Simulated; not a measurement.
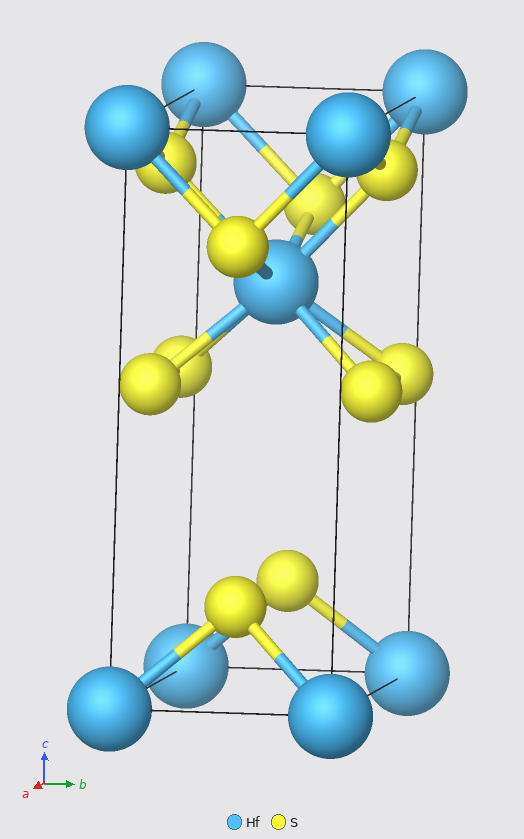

Shown here is a ball-and-stick view of the crystal, taken slightly off an axis. One unit cell is framed, with atoms on its boundary repeated.

HfS₃, a = 5.14 Å, b = 3.61 Å, c = 9.23 Å, α = 90.00°, β = 97.45°, γ = 90.00°.

Run with an electronic-structure code, DFT r2SCAN, scalar-relativistic, plane waves, PAW and these settings: E_cut = 500 eV, a 6×8×4 grid in reciprocal space, Gaussian smearing of 0.05 eV, no spin polarisation.

**Is it conducting or gapped at this level?**

A semiconductor at this level, with a gap of 1.44 eV on the k-mesh (the true edges may lie between mesh points, so the gap can be somewhat smaller).

**How far is the cell from zero pressure?**

The computed pressure is 1.2 GPa (compressed: it would expand). The stress isn't hydrostatic: its largest component is 3.0 GPa in size.

The initial geometry was a structure listed in the Materials Project. The cell was then strained or its atoms displaced on purpose. An electronic-structure calculation with the program was run on it.

At this level of theory the cell isn't at rest (force components up to 1.8 eV/Å), so its distances can differ from those at equilibrium, the more so the softer the solid.

Time and hardware: the r2SCAN single point behind this (8 atoms in its input) took 2.3 min of wall time on 2 threads of Intel Xeon at 2.5 GHz (Skylake/Cascade Lake), with a peak memory of 1.2 GiB. Launch command: `dft run input.yaml --threads 2 --pin off --max-ram 5120MiB --backend cpu --events-out ev --progress --plain --runs-dir out`. The host was shared with other jobs. The program was a development build.
